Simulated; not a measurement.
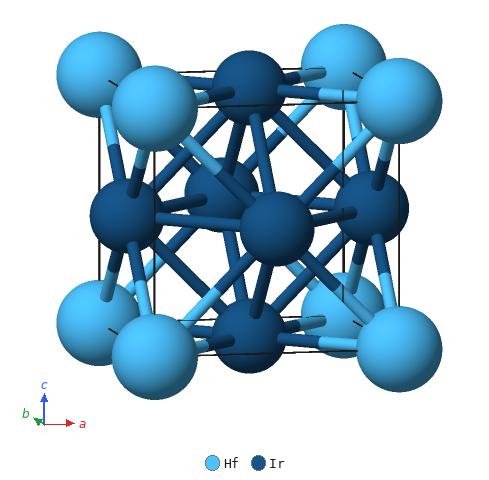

The crystal in a ball-and-stick representation, seen slightly off an axis. The wireframe shows the conventional unit cell. Cell: a = 3.92 Å, b = 3.92 Å, c = 3.92 Å, α = 90.00°, β = 90.00°, γ = 90.00°.

Provenance: a structure as deposited in the Crystallography Open Database. Earlier steps of the study, as a rule a relaxation of our own, may have changed the cell and positions, so they can lie some per cent off the listed ones. The program was used for an electronic-structure calculation on it.

Q: Characterise what is shown.

A: Composition: HfIr3. The lattice is primitive cubic and the space group Pm-3m (No. 221). Its structure type: Cu₃Au (L1₂) type. Content of the cell: 1 Hf, 3 Ir (Z = 1). Hf sits among twelve Ir in a cuboctahedral arrangement at about 2.8 Å. About every Ir there are eight Ir and four Hf in a cuboctahedral arrangement (about 2.8 Å to Ir, 2.8 Å to Hf). The bonds build a three-dimensional framework.

Theory: DFT PBEsol, scalar-relativistic, plane waves, PAW. Numerical settings: cutoff 420 eV, a 12×12×12 k-point grid, Gaussian smearing of 0.1 eV, no spin polarisation.

Q: Does it come out as a metal, or with a gap?

A: No gap: in this calculation bands cross the Fermi level.

Q: What charge does Bader's analysis assign to each element?

A: Hf +1.75 e; Ir -0.58 e.

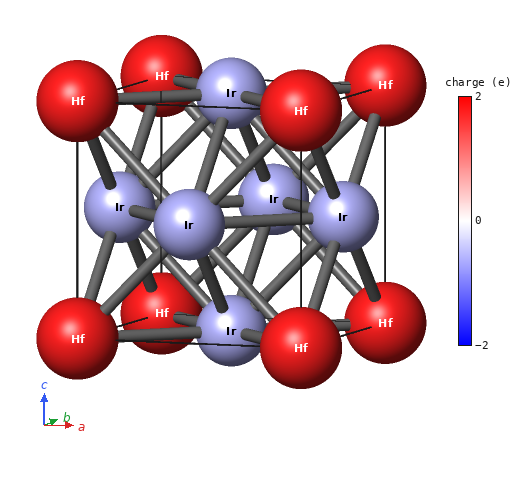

The atoms coloured by those charges. The run's cell of 4 atoms is drawn.

Q: Do the forces and the stress vanish for this geometry?

A: Yes. All forces vanish to within 0.01 eV/Å. The pressure is 0.0 GPa, close to zero.

Cost: a run of the PBEsol single point behind this (4 atoms in its input) needed 55 s (wall time) on one thread of Arm Neoverse V2, with a peak memory of 0.6 GiB. Command: `dft run input.yaml --threads 1 --pin off --max-ram 2560MiB --backend cpu --events-out ev --progress --plain --runs-dir out`. The host was shared, and the program was a development build.
